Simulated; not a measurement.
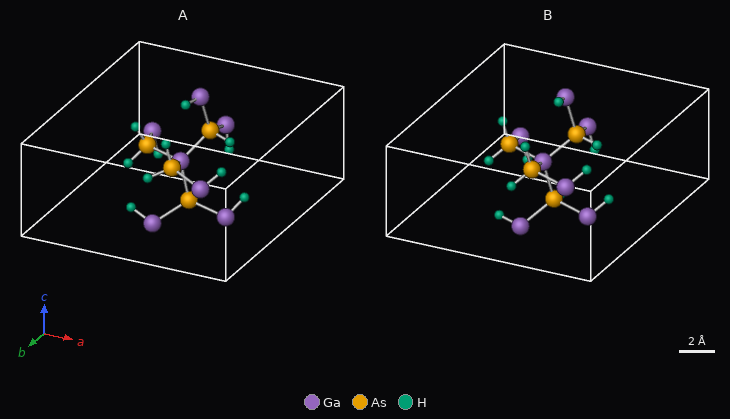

Two geometries of a wire of composition GaAsH₃, drawn at one scale. One is the start of a relaxation, the other its converged end. The picture is a ball-and-stick view of the cell of the calculation, with the vacuum cut short, seen from a free direction.

The calculation used DFT PBE, scalar-relativistic, plane waves, PAW. Set-up: plane-wave cutoff 420 eV; k-point mesh 1 × 1 × 10; occupations gaussian; smearing width 0.05 eV; no spin polarisation; cell relaxed at fixed a, b, alpha, beta, gamma; force threshold 0.02 eV/Å; at most 45 steps.

### Which geometry has the lower energy?

Structure A is the relaxed one. Case: wire along [0 0 1], 8 atoms a period, capped with H. The largest moves relative to the structure's centre, 0.54 Å, are those of H atoms. Largest moves by element: H 0.54 Å, Ga 0.31 Å, As 0.30 Å. Along the periodic axis the drawn cell goes c 5.745 → 5.897 Å (+2.6 %). Among the contacts that change: As–Ga 2.488 → 2.559 Å, As–Ga 2.488 → 2.528 Å, As–Ga 2.488 → 2.452 Å, As–Ga 2.488 → 2.506 Å. Among the angles between lasting bonds that change: H–Ga–H 109.5° → 125.7°, As–Ga–As 109.5° → 96.5°, H–As–H 109.5° → 96.8°. Over 12 accepted moves (14 points after the start) the energy falls by 0.995 eV per cell of the calculation. The largest force component goes from 1.1 to 0.013 eV/Å. The line search rejected the trial step at point 5 of the run, counted from 0. At 1 point the geometry stayed and the basis and grid were re-selected for the new cell (energy shift of 5.4 meV per cell of the calculation at most each time). The run took 6.2 min on 4 threads of Intel(R) Xeon(R) Platinum 8259CL CPU @ 2.50GHz (Skylake/Cascade Lake), with other jobs on the host, peak memory 2.9 GiB.
